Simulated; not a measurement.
# AlN: single-point calculation

The run: single-point calculation of AlN (P6₃mc, 16 atoms in the cell). Method and program: DFT PBE, scalar-relativistic, plane waves, PAW, no spin polarisation.

The structure derives from a Materials Project entry. It belongs to a series of runs on one base structure; here: the perfect crystal in a cell of 16 atoms. Figures and captions count atoms from 1; the log counts them from 0 in places.

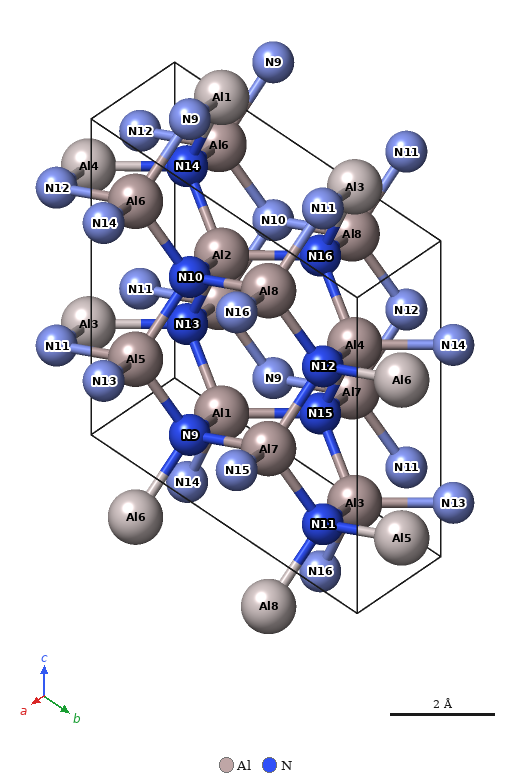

Fig. 1: The structure (ball-and-stick view of the cell of the calculation, seen slightly off an axis; neighbours outside the cell are drawn fainter; atoms are numbered from 1 in the order of the input). Near neighbours in the crystal (not all of them lie inside the picture): Al has 4 N at 1.90 to 1.91 Å; N has 4 Al at 1.90 to 1.91 Å.

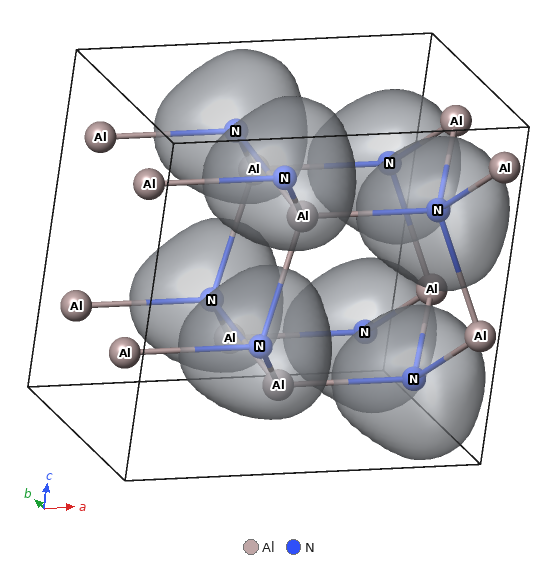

Fig. 2: Isosurface of the valence pseudo-density at 0.4 e/Å³ (grey), seen slightly off an axis. Sticks mark near contacts. The outline is the calculation cell. At this value the density breaks into separate islands; it holds about 65 % of the electrons treated as valence. On the grid the lowest density along these lines, outside the cores, is 0.56 e/Å³ (Al–N, 1.90 Å). The plotted fields are those of the smooth pseudo-waves, so they aren't physical inside the PAW spheres.

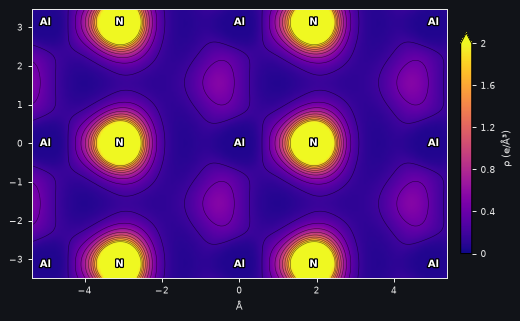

Fig. 3: Valence pseudo-density on the (010) plane of the calculation cell. Atoms in the plane: Al and N. Al–N (1.91 Å): the density is about 0.66 e/Å³ at the midpoint. Away from the nuclei the density in this plane falls to 0.08 e/Å³ at its lowest.

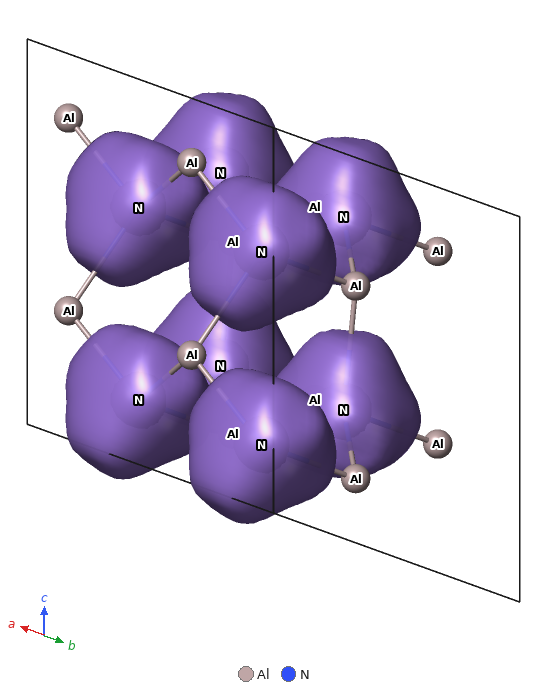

Fig. 4: Isosurface of the electron localisation function at 0.65 (purple), seen along [110]. Only the valence region is drawn (cores and ρ < 0.01 e/Å³ removed). Sticks mark near contacts. The outline is the calculation cell.

These pictures come from the run below.

## Input
```yaml
crystal:
  lattice:
    - [0.0, 0.0, 5.0180433215]
    - [6.2604168406, 0.0, 0.0]
    - [-3.1302084203, 5.4216800223, 0.0]
  atoms:
    - { symbol: Al, position: [0.4992342258, 0.3333333333, 0.1666666667] }
    - { symbol: Al, position: [0.4992342258, 0.3333333333, 0.6666666667] }
    - { symbol: Al, position: [0.4992342258, 0.8333333333, 0.1666666667] }
    - { symbol: Al, position: [0.4992342258, 0.8333333333, 0.6666666667] }
    - { symbol: Al, position: [0.9992342258, 0.1666666667, 0.3333333333] }
    - { symbol: Al, position: [0.9992342258, 0.1666666667, 0.8333333333] }
    - { symbol: Al, position: [0.9992342258, 0.6666666667, 0.3333333333] }
    - { symbol: Al, position: [0.9992342258, 0.6666666667, 0.8333333333] }
    - { symbol: "N", position: [0.8807657742, 0.3333333333, 0.1666666667] }
    - { symbol: "N", position: [0.8807657742, 0.3333333333, 0.6666666667] }
    - { symbol: "N", position: [0.8807657742, 0.8333333333, 0.1666666667] }
    - { symbol: "N", position: [0.8807657742, 0.8333333333, 0.6666666667] }
    - { symbol: "N", position: [0.3807657742, 0.1666666667, 0.3333333333] }
    - { symbol: "N", position: [0.3807657742, 0.1666666667, 0.8333333333] }
    - { symbol: "N", position: [0.3807657742, 0.6666666667, 0.3333333333] }
    - { symbol: "N", position: [0.3807657742, 0.6666666667, 0.8333333333] }
basis:
  ecutwfc: 420
  xc_grid: 2
kpoints:
  mp_grid: { grid: [2, 2, 2], shift: [0.0, 0.0, 0.0] }
hamiltonian:
  xc: pbe
scf:
  occupations: { method: gaussian, width: 0.01 }
output:
  forces: true
  stress: true
  eigenvalues: true
  write_density: true
  write_potential: true
  elf: true
  volumetric_format: npy
```

Command:
```bash
dft run input.yaml --threads 4 --pin off --max-ram 8192MiB --backend cpu --events-out ev --progress --plain --runs-dir out
```

## What the program printed
```
Engine: dft, x86_64-unknown-linux-gnu
Pseudopotentials: kind: paw
Pseudopotential: Al, paw, valence charge 3, recommended cutoff 420 eV (normal), Al.paw
Pseudopotential: N, paw, valence charge 5, recommended cutoff 420 eV (normal), N.paw
Functional definition: PBE
  parameter kappa = 0.804
  parameter beta = 0.06672455060314922
  exchange = pbe_x(kappa = kappa, mu = beta*pi^2/3)
  correlation = pbe_c(beta = beta)
Crystal: 16 atoms, lattice volume = 170.322 Å³
Basis set: ecut = 420 eV, 3365 PW (Γ), exchange–correlation on 72×90×90 points (8 copies of the dense FFT grid, shifted against one another)
Bands: 48, of which v1, the nominal top of the filled ones, is band 32 counted from 1 (31 counted from 0)
Symmetry: 48 space group operations
Space group: P63mc (ITA 186), of the structure as read, at distance tolerance 5.5e-5 Å
k-points: 4 of 8
Non-local potential: Al, projectors of the file, l = 0: 2, l = 1: 2, l = 2: 1
Non-local potential: N, projectors of the file, l = 0: 2, l = 1: 2, l = 2: 1
PAW form: soft (Blöchl's): semilocal exchange-correlation on the pseudo side does not see the compensation charge
PAW one-centre angular grid: Al, 110 points (default); XC on 64 Gauss nodes
PAW one-centre angular grid: N, 110 points (default); XC on 64 Gauss nodes
Initial density: superposition of atomic densities (neutral atoms: chi_scale 0, normalization atom), corrected by the library's trained network
Initial wavefunctions: pseudopotential atomic-orbital guess
Functional: x = pbe(κ = 0.804, μ = 0.2195149727645171), c = pbe(β = 0.06672455060314922)
SCF iter   1: F=—  HF=-7393.905683 eV  |F-HF|=—  |Δ(HF+E_count)|=         —  Δρ=8.96e-4  dr2=6.09e-4  ethr=1.77e-3  ⟨swp⟩=6.5  Hψ=839  notcnv=0  defer=8
preconditioner: auto → Resta (q_TF=auto, 2.318 Å⁻¹)  ε∞=4.1  [insulator: Δε(μ)=4.031 eV  Ē_g=12.976 eV  σ=0.010 eV  W_gap=1.00  n_scr=26 (ndim 8)  ℏωp=22.8 eV  f_vac=0.000  D(μ)=0.00/eV (n_scr^D=0)  ε∞_Penn≈4.1]
SCF iter   2: F=—  HF=-7393.905753 eV  |F-HF|=—  |Δ(HF+E_count)|=   7.00e-5  Δρ=4.53e-4  dr2=1.03e-4  ethr=9.52e-7  ⟨swp⟩=2.0  Hψ=374  notcnv=0  defer=36
SCF iter   3: F=—  HF=-7393.906073 eV  |F-HF|=—  |Δ(HF+E_count)|=   3.21e-4  Δρ=1.72e-4  dr2=1.87e-5  ethr=1.62e-7  ⟨swp⟩=2.8  Hψ=296  notcnv=0  defer=36
SCF iter   4: F=—  HF=-7393.905016 eV  |F-HF|=—  |Δ(HF+E_count)|=   1.06e-3  Δρ=1.85e-5  dr2=3.64e-7  ethr=2.92e-8  ⟨swp⟩=2.0  Hψ=278  notcnv=0  defer=36
iter 5 did not close the SCF: its close was put off for the readings that it lacked (scf_convergence_deferred on its scf_iter line)
SCF iter   5: F=-7393.905017 eV  HF=-7393.905017 eV  |F-HF|=6.11e-9  |Δ(HF+E_count)|=   6.64e-7  Δρ=3.54e-6  dr2=1.33e-8  ethr=5.69e-10  ⟨swp⟩=2.0  Hψ=283  notcnv=0  defer=36
SCF iter   6: F=-7393.905017 eV  HF=-7393.905017 eV  |F-HF|=1.90e-9  |Δ(HF+E_count)|=   6.21e-9  Δρ=1.41e-6  dr2=2.25e-9  ethr=2.07e-11  ⟨swp⟩=12.0  Hψ=1110  notcnv=0
SCF 1 converged in 6 iterations: F = -7393.905017 eV  dr2 = 2.25e-9
  greatest PAW one-centre occupation: 0.786 electrons in one spin orbital (limit 2), on the N atom at site 15 (counted from 0), in its partial waves of l = 0
SCF converged after 6 iterations
Free energy (F): -7393.905017 eV
Harris-Foulkes:  -7393.905017 eV  (|F-HF|=1.90e-9)
Internal energy: -7393.905017 eV  (E = F + TS)
E sigma→0 (E₀):  -7393.905017 eV
Fermi energy:    8.970629 eV
--- Per-component energies (eV) ---
  E_band       = 112.216823
  E_kinetic    = 1269.991032
  E_local      = -1807.332626  (includes V_loc(G=0)·N_el)
  E_nonlocal   = 441.740273
  E_hartree    = 627.257484
  E_xc         = -813.026551
  E_vxc        = -861.560218  (∫ρ·V_xc dr)
  E_paw        = -4760.331112  (= ΣΔE_a)
  E_vpaw       = -185.137603  (= ΣTr[D̂ρ^β])
  E_aug_tail   = 0.000783  (compensation charges beyond the density's cutoff)
  E_ewald      = -2352.204301
  E_smearing   = -0.000000  (= −TS)
  E_closure    = 0.000000  (closes the sum)
  Σ components = -7393.905017   (vs F -7393.905017, Δ=0.00e0)
--- Forces (eV/Å), atoms counted from 1 ---
  atom   1  Al     0.00000000     0.00000000    -0.01689849
  atom   2  Al    -0.00000000     0.00000000    -0.01689849
  atom   3  Al    -0.00000000     0.00000000    -0.01689849
  atom   4  Al    -0.00000000     0.00000000    -0.01689849
  atom   5  Al     0.00000000    -0.00000000    -0.01689849
  atom   6  Al    -0.00000000    -0.00000000    -0.01689849
  atom   7  Al    -0.00000000    -0.00000000    -0.01689849
  atom   8  Al    -0.00000000    -0.00000000    -0.01689849
  atom   9  N      0.00000000     0.00000000     0.01688216
  atom  10  N     -0.00000000     0.00000000     0.01688216
  atom  11  N      0.00000000     0.00000000     0.01688216
  atom  12  N     -0.00000000     0.00000000     0.01688216
  atom  13  N      0.00000000    -0.00000000     0.01688216
  atom  14  N      0.00000000    -0.00000000     0.01688216
  atom  15  N     -0.00000000    -0.00000000     0.01688216
  atom  16  N      0.00000000    -0.00000000     0.01688216
  max |Σ_I F_I| component: 1.31e-4 eV/Å
--- Stress (GPa, compression-positive) ---
        0.073846       0.000000       0.000000
        0.000000       0.073846      -0.000000
        0.000000       0.000000      -0.275586
  P = ⅓ Tr σ = -0.0426 GPa (-0.426 kbar)
--- Band table (eV) ---
  k-point 0: bands = ["-8.1019", "-6.1903", "-6.1903", "-6.1903", "-6.0216", "-5.5160", "-5.5160", "-5.5160", "1.0533", "1.5843", "1.5843", "1.5843", "2.8373", "2.8373", "2.8373", "3.6644", "3.6644", "3.6644", "4.9058", "4.9058", "4.9058", "5.2147", "5.2147", "5.2147", "6.1137", "6.1137", "6.2768", "6.2768", "6.2768", "6.7540", "6.7540", "6.9556", "10.9857", "12.7096", "12.7096", "12.7096", "12.7149", "12.7149", "12.7149", "13.4618", "14.9730", "14.9730", "14.9730", "17.0862", "17.0862", "17.0862", "17.4065", "17.7492"]
  k-point 1: bands = ["-7.3710", "-7.3710", "-6.2810", "-6.2810", "-5.6614", "-5.6614", "-5.4401", "-5.4401", "1.9531", "1.9531", "2.4227", "2.4227", "2.9195", "2.9195", "3.4846", "3.4846", "3.5524", "3.5524", "4.1317", "4.1317", "4.5140", "4.5140", "5.1868", "5.1868", "5.4184", "5.4184", "5.5450", "5.5450", "6.5253", "6.5253", "6.5504", "6.5504", "12.6588", "12.6588", "13.0083", "13.0083", "14.4489", "14.4489", "14.7092", "14.7092", "14.9456", "14.9456", "15.7168", "15.7168", "16.6167", "16.6167", "16.8289", "16.8289"]
  k-point 2: bands = ["-7.2379", "-7.2379", "-5.8289", "-5.8289", "-5.8289", "-5.8289", "-5.8289", "-5.8289", "1.4376", "1.4376", "1.4376", "1.4376", "1.4376", "1.4376", "3.6555", "3.6555", "5.5177", "5.5177", "5.5177", "5.5177", "5.5177", "5.5177", "5.6120", "5.6120", "5.6120", "5.6120", "5.6120", "5.6120", "6.4247", "6.4247", "6.4247", "6.4247", "12.1983", "12.1983", "12.1983", "12.1983", "12.1983", "12.1983", "13.2587", "13.2587", "16.0942", "16.0942", "16.0942", "16.0942", "16.0942", "16.0942", "17.1243", "17.1243"]
  k-point 3: bands = ["-6.6245", "-6.6245", "-6.6245", "-6.6245", "-5.8542", "-5.8542", "-5.8542", "-5.8542", "2.0780", "2.0780", "2.0780", "2.0780", "2.9790", "2.9790", "2.9790", "2.9790", "4.0441", "4.0441", "4.0441", "4.0441", "5.3801", "5.3801", "5.3801", "5.3801", "5.9368", "5.9368", "5.9368", "5.9368", "5.9980", "5.9980", "5.9980", "5.9980", "13.3922", "13.3922", "13.3922", "13.3922", "13.5206", "13.5206", "13.5206", "13.5206", "15.8482", "15.8482", "15.8482", "15.8482", "16.3087", "16.3087", "16.3087", "16.3087"]
```

## Key numbers

```json
{"quantity": "outcome", "value": "converged"}
{"quantity": "space group (tolerance 0.01 Å)", "value": "P6₃mc (186)"}
{"quantity": "electrons treated", "value": "64"}
{"quantity": "free energy", "value": "−7393.9050 eV"}
{"quantity": "Fermi energy", "value": "8.971 eV"}
{"quantity": "gap on the k-point mesh", "value": "4.03 eV"}
{"quantity": "pressure", "value": "−0.04 GPa"}
{"quantity": "largest force (length of the vector)", "value": "0.017 eV/Å"}
{"quantity": "hardware", "value": "4 threads of Intel Xeon @ 2.70GHz, 189 GiB of memory available, shared host"}
{"quantity": "wall time", "value": "1.4 s (CPU time 3.7 s)"}
{"quantity": "peak memory", "value": "0.47 GiB"}
```
